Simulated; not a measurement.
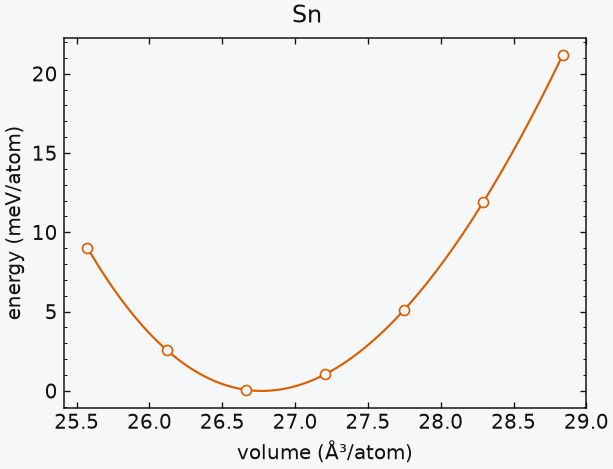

The picture above shows the energy against volume for Sn, space group Im-3m (No. 229).

Starting cell:
```
CELL_PARAMETERS angstrom
-1.89465 1.89465 1.89465
1.89465 -1.89465 1.89465
1.89465 1.89465 -1.89465
ATOMIC_POSITIONS crystal
Sn 0.00000 0.00000 0.00000
```

How it was computed, with an electronic-structure code: plane-wave DFT, no spin polarisation; energies at scaled volumes of the given cell, shape and fractions fixed, counted from the fit's minimum, third-order Birch-Murnaghan fit. Level: r2SCAN.

| setting | value |
| --- | --- |
| k mesh | 10×10×10 |
| occupations | Fermi–Dirac |
| smearing width | 0.05 eV |
| potentials | built-in PAW |
| wave cutoff | 500 eV |
| density cutoff | 2000 eV |

This calculation gives: equilibrium volume 26.77 Å³/atom and bulk modulus 49.3 GPa.

Now the level changes from r2SCAN to PBEsol. The second calculation uses wave cutoff 420.0 eV. Predict the effect.

The equilibrium volume falls from 26.77 to 25.98 Å³/atom (−3.0 %) and the bulk modulus rises from 49.3 to 52.6 GPa (+6.7 %).

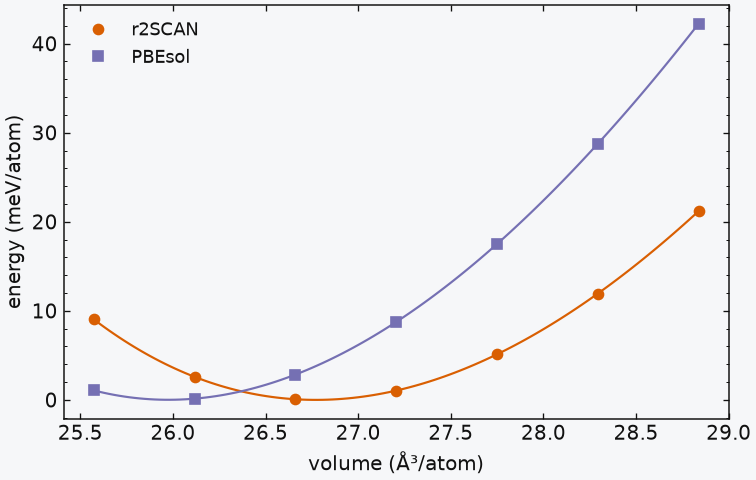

The two results together.

V0 and the bulk modulus come from third-order Birch–Murnaghan fits.

Wall times: PBEsol single point (7 runs), 3.4 to 6.5 s each; r2SCAN single point (7 runs), 7.4 to 11 s each; PBEsol equation of state, 34 s; r2SCAN equation of state, 61 s. They ran on 2 threads of Intel Xeon at 2.5 GHz (Skylake/Cascade Lake). Each time covers all that its run computed. The hosts were shared, and the program was a development build.
